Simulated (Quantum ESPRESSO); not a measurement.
# Band-structure run of Sb (part 2 of 2)

Continued. System: Sb (Pm-3m, 1 atom in the cell). Method: Kohn-Sham DFT of a periodic cell, PBEsol, PseudoDojo 0.4.1 SR PBEsol standard, no spin polarisation (Quantum ESPRESSO 7.5); cutoff 1088.45 eV, 8×8×8 k-mesh, fermi-dirac of 0.05 eV. The structure derives from an entry of the Crystallography Open Database.

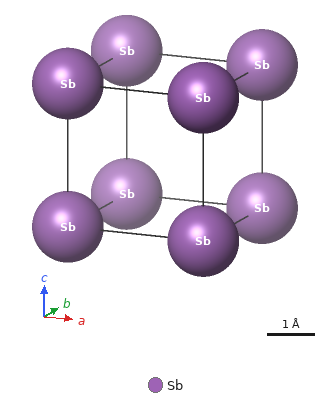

Figure 1. The input geometry (spheres-only view of the cell of the calculation, seen slightly off an axis).

## Output, continued
```
   -19.5764 -19.5592 -19.5528 -19.5155 -19.4555   2.2378   6.4567   7.9477
    11.1774  13.3915  16.5332  18.0089  21.1092

          k = 0.2500-0.5000-0.5000 (  2544 PWs)   bands (ev):

   -19.5828 -19.5586 -19.5586 -19.5092 -19.4412   2.8347   6.8562   6.8562
    11.5818  12.5728  17.1553  17.1553  20.0209

          k = 0.3750 0.3750 0.3750 (  2563 PWs)   bands (ev):

   -19.5689 -19.5682 -19.5682 -19.4710 -19.4710   2.5836   8.0849   8.0849
     8.7150  14.7031  15.5764  15.5764  19.9221

          k = 0.3750 0.3750-0.5000 (  2540 PWs)   bands (ev):

   -19.5749 -19.5744 -19.5678 -19.4706 -19.4508   3.1807   7.1672   8.4527
     8.9695  14.0576  14.7703  15.9762  18.8349

          k = 0.3750-0.5000-0.5000 (  2536 PWs)   bands (ev):

   -19.5810 -19.5740 -19.5740 -19.4603 -19.4404   3.8153   7.5468   7.5468
     9.1156  13.5521  15.1501  15.1501  17.6925

          k =-0.5000-0.5000-0.5000 (  2512 PWs)   bands (ev):

   -19.5803 -19.5803 -19.5803 -19.4400 -19.4400   4.5073   7.9094   7.9094
     7.9094  14.3490  14.3490  14.3490  16.4449

     the Fermi energy is     9.3443 ev

!    total energy              =    -181.56015406 Ry
     estimated scf accuracy    <          8.4E-11 Ry
     smearing contrib. (-TS)   =      -0.00053515 Ry
     internal energy E=F+TS    =    -181.55961891 Ry

     The total energy is F=E-TS. E is the sum of the following terms:
     one-electron contribution =     -74.22428664 Ry
     hartree contribution      =      44.53908521 Ry
     xc contribution           =     -44.96857492 Ry
     ewald contribution        =    -106.90584257 Ry

     convergence has been achieved in   7 iterations

     Forces acting on atoms (cartesian axes, Ry/au):

     atom    1 type  1   force =     0.00000000    0.00000000    0.00000000

     Total force =     0.000000     Total SCF correction =     0.000000

     Computing stress (Cartesian axis) and pressure

          total   stress  (Ry/bohr**3)                   (kbar)     P=      -47.54
  -0.00032317   0.00000000   0.00000000          -47.54        0.00        0.00
   0.00000000  -0.00032317   0.00000000            0.00      -47.54        0.00
   0.00000000   0.00000000  -0.00032317            0.00        0.00      -47.54

=------------------------------------------------------------------------------=
   JOB DONE.
=------------------------------------------------------------------------------=
```

## File pp_density.out
```
This program is part of the open-source Quantum ESPRESSO suite
     for quantum simulation of materials; please cite
         "P. Giannozzi et al., J. Phys.:Condens. Matter 21 395502 (2009);
         "P. Giannozzi et al., J. Phys.:Condens. Matter 29 465901 (2017);
         "P. Giannozzi et al., J. Chem. Phys. 152 154105 (2020);
          URL
     in publications or presentations arising from this work. More details at

     ./tmp/pwscf.save/

     IMPORTANT: XC functional enforced from input :
     Exchange-correlation= PBESOL
                           (   1   4  10   8   0   0   0)
     Any further DFT definition will be discarded
     Please, verify this is what you really want

     G-vector sticks info
     --------------------
     sticks:   dense  smooth     PW     G-vecs:    dense   smooth      PW
     Sum         901     901    277                20479    20479    3407

     Using Slab Decomposition

     Calling punch_plot, plot_num =   0
     Writing data to file  density.dat
     Reading data from file  density.dat

     Writing data to be plotted to file density.cube
     Plot Type: 3D                     Output format: Gaussian cube

=------------------------------------------------------------------------------=
   JOB DONE.
=------------------------------------------------------------------------------=
```

## File pp_potential.out
```
This program is part of the open-source Quantum ESPRESSO suite
     for quantum simulation of materials; please cite
         "P. Giannozzi et al., J. Phys.:Condens. Matter 21 395502 (2009);
         "P. Giannozzi et al., J. Phys.:Condens. Matter 29 465901 (2017);
         "P. Giannozzi et al., J. Chem. Phys. 152 154105 (2020);
          URL
     in publications or presentations arising from this work. More details at

     ./tmp/pwscf.save/

     IMPORTANT: XC functional enforced from input :
     Exchange-correlation= PBESOL
                           (   1   4  10   8   0   0   0)
     Any further DFT definition will be discarded
     Please, verify this is what you really want

     G-vector sticks info
     --------------------
     sticks:   dense  smooth     PW     G-vecs:    dense   smooth      PW
     Sum         901     901    277                20479    20479    3407

     Using Slab Decomposition

     Calling punch_plot, plot_num =  11
     Writing data to file  potential.dat
     Reading data from file  potential.dat

     Writing data to be plotted to file potential.cube
     Plot Type: 3D                     Output format: Gaussian cube

=------------------------------------------------------------------------------=
   JOB DONE.
=------------------------------------------------------------------------------=
```

## File pp_elf.out
```
This program is part of the open-source Quantum ESPRESSO suite
     for quantum simulation of materials; please cite
         "P. Giannozzi et al., J. Phys.:Condens. Matter 21 395502 (2009);
         "P. Giannozzi et al., J. Phys.:Condens. Matter 29 465901 (2017);
         "P. Giannozzi et al., J. Chem. Phys. 152 154105 (2020);
          URL
     in publications or presentations arising from this work. More details at

     ./tmp/pwscf.save/

     IMPORTANT: XC functional enforced from input :
     Exchange-correlation= PBESOL
                           (   1   4  10   8   0   0   0)
     Any further DFT definition will be discarded
     Please, verify this is what you really want

     G-vector sticks info
     --------------------
     sticks:   dense  smooth     PW     G-vecs:    dense   smooth      PW
     Sum         901     901    277                20479    20479    3407

     Using Slab Decomposition

     Calling punch_plot, plot_num =   8
     Message from routine do_elf_kin:
     elf/kin + US not fully implemented
     Writing data to file  elf.dat
     Reading data from file  elf.dat

     Writing data to be plotted to file elf.cube
     Plot Type: 3D                     Output format: Gaussian cube

=------------------------------------------------------------------------------=
   JOB DONE.
=------------------------------------------------------------------------------=
```

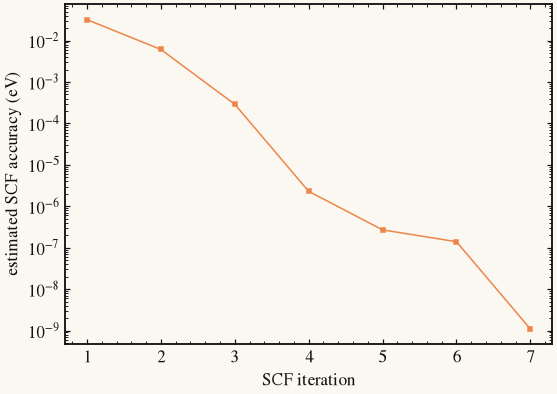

Figure 2. Convergence of the self-consistent field: estimated SCF accuracy against the iteration. The field takes 7 iterations in all.

This output came from the following input.

## The input
```
&CONTROL
  calculation = 'scf'
  prefix = 'pwscf'
  outdir = './tmp'
  pseudo_dir = './pseudo'
  tprnfor = .true.
  tstress = .true.
  disk_io = 'low'
/
&SYSTEM
  ibrav = 0
  A = 3.16
  nat = 1
  ntyp = 1
  ecutwfc = 80
  nbnd = 13
  occupations = 'smearing'
  smearing = 'fd'
  degauss = 0.00367493
/
&ELECTRONS
  conv_thr = 2d-10
  electron_maxstep = 120
  mixing_beta = 0.5
/
ATOMIC_SPECIES
Sb   121.7600 Sb.upf
CELL_PARAMETERS alat
   1.0000000000    0.0000000000    0.0000000000
   0.0000000000    1.0000000000    0.0000000000
   0.0000000000    0.0000000000    1.0000000000
ATOMIC_POSITIONS alat
Sb     0.0000000000    0.0000000000    0.0000000000
K_POINTS automatic
8 8 8 0 0 0
```

## File pp_density.in
```
&INPUTPP
  prefix = 'pwscf'
  outdir = './tmp'
  filplot = 'density.dat'
  plot_num = 0
/
&PLOT
  nfile = 1
  filepp(1) = 'density.dat'
  iflag = 3
  output_format = 6
  fileout = 'density.cube'
/
```

## File pp_potential.in
```
&INPUTPP
  prefix = 'pwscf'
  outdir = './tmp'
  filplot = 'potential.dat'
  plot_num = 11
/
&PLOT
  nfile = 1
  filepp(1) = 'potential.dat'
  iflag = 3
  output_format = 6
  fileout = 'potential.cube'
/
```

## File pp_elf.in
```
&INPUTPP
  prefix = 'pwscf'
  outdir = './tmp'
  filplot = 'elf.dat'
  plot_num = 8
/
&PLOT
  nfile = 1
  filepp(1) = 'elf.dat'
  iflag = 3
  output_format = 6
  fileout = 'elf.cube'
/
```

## File bands.in
```
&CONTROL
  calculation = 'bands'
  prefix = 'pwscf'
  outdir = './tmp'
  pseudo_dir = './pseudo'
  disk_io = 'low'
  verbosity = 'high'
/
&SYSTEM
  ibrav = 0
  A = 3.16
  nat = 1
  ntyp = 1
  ecutwfc = 80
  nbnd = 13
  occupations = 'smearing'
  smearing = 'fd'
  degauss = 0.00367493
/
&ELECTRONS
  conv_thr = 1d-08
  electron_maxstep = 120
  mixing_beta = 0.5
  diago_full_acc = .true.
  startingwfc = 'random'
/
ATOMIC_SPECIES
Sb   121.7600 Sb.upf
CELL_PARAMETERS alat
   1.0000000000    0.0000000000    0.0000000000
   0.0000000000    1.0000000000    0.0000000000
   0.0000000000    0.0000000000    1.0000000000
ATOMIC_POSITIONS alat
Sb     0.0000000000    0.0000000000    0.0000000000
K_POINTS crystal
60
 0.0000000000  0.0000000000  0.0000000000 1
 0.0000000000  0.0714285714  0.0000000000 1
 0.0000000000  0.1428571429  0.0000000000 1
 0.0000000000  0.2142857143  0.0000000000 1
 0.0000000000  0.2857142857  0.0000000000 1
 0.0000000000  0.3571428571  0.0000000000 1
 0.0000000000  0.4285714286  0.0000000000 1
 0.0000000000  0.5000000000  0.0000000000 1
 0.0714285714  0.5000000000  0.0000000000 1
 0.1428571429  0.5000000000  0.0000000000 1
 0.2142857143  0.5000000000  0.0000000000 1
 0.2857142857  0.5000000000  0.0000000000 1
 0.3571428571  0.5000000000  0.0000000000 1
 0.4285714286  0.5000000000  0.0000000000 1
 0.5000000000  0.5000000000  0.0000000000 1
 0.4545454545  0.4545454545  0.0000000000 1
 0.4090909091  0.4090909091  0.0000000000 1
 0.3636363636  0.3636363636  0.0000000000 1
 0.3181818182  0.3181818182  0.0000000000 1
 0.2727272727  0.2727272727  0.0000000000 1
 0.2272727273  0.2272727273  0.0000000000 1
 0.1818181818  0.1818181818  0.0000000000 1
 0.1363636364  0.1363636364  0.0000000000 1
 0.0909090909  0.0909090909  0.0000000000 1
 0.0454545455  0.0454545455  0.0000000000 1
 0.0000000000  0.0000000000  0.0000000000 1
 0.0357142857  0.0357142857  0.0357142857 1
 0.0714285714  0.0714285714  0.0714285714 1
 0.1071428571  0.1071428571  0.1071428571 1
 0.1428571429  0.1428571429  0.1428571429 1
 0.1785714286  0.1785714286  0.1785714286 1
 0.2142857143  0.2142857143  0.2142857143 1
 0.2500000000  0.2500000000  0.2500000000 1
 0.2857142857  0.2857142857  0.2857142857 1
 0.3214285714  0.3214285714  0.3214285714 1
 0.3571428571  0.3571428571  0.3571428571 1
 0.3928571429  0.3928571429  0.3928571429 1
 0.4285714286  0.4285714286  0.4285714286 1
 0.4642857143  0.4642857143  0.4642857143 1
 0.5000000000  0.5000000000  0.5000000000 1
 0.4545454545  0.5000000000  0.4545454545 1
 0.4090909091  0.5000000000  0.4090909091 1
 0.3636363636  0.5000000000  0.3636363636 1
 0.3181818182  0.5000000000  0.3181818182 1
 0.2727272727  0.5000000000  0.2727272727 1
 0.2272727273  0.5000000000  0.2272727273 1
 0.1818181818  0.5000000000  0.1818181818 1
 0.1363636364  0.5000000000  0.1363636364 1
 0.0909090909  0.5000000000  0.0909090909 1
 0.0454545455  0.5000000000  0.0454545455 1
 0.0000000000  0.5000000000  0.0000000000 1
 0.5000000000  0.5000000000  0.0000000000 1
 0.5000000000  0.5000000000  0.0625000000 1
 0.5000000000  0.5000000000  0.1250000000 1
 0.5000000000  0.5000000000  0.1875000000 1
 0.5000000000  0.5000000000  0.2500000000 1
 0.5000000000  0.5000000000  0.3125000000 1
 0.5000000000  0.5000000000  0.3750000000 1
 0.5000000000  0.5000000000  0.4375000000 1
 0.5000000000  0.5000000000  0.5000000000 1
```

Launch command:
```bash
OMP_NUM_THREADS=1 mpirun -n 2 pw.x -nk 2 -in pw.in > pw.out
OMP_NUM_THREADS=1 mpirun -n 1 pp.x -in pp_density.in > pp_density.out
OMP_NUM_THREADS=1 mpirun -n 1 pp.x -in pp_potential.in > pp_potential.out
OMP_NUM_THREADS=1 mpirun -n 1 pp.x -in pp_elf.in > pp_elf.out
OMP_NUM_THREADS=1 mpirun -n 2 pw.x -nk 2 -in bands.in > bands.out
```

## Results in brief

```csv
quantity,value
outcome,converged
space group (tolerance 0.01 Å),Pm-3m (221)
electrons treated,15
free energy,−2470.2517 eV
Fermi energy of the self-consistent step,9.344 eV
gap on the k-point mesh,none (metallic)
pressure,−4.75 GPa
largest force (length of the vector),under 0.001 eV/Å
hardware,"2 threads of Intel Xeon (Granite Rapids), 32 GiB of memory available, shared host"
wall time,15 s (CPU time 26 s)
peak memory,0.16 GiB
```
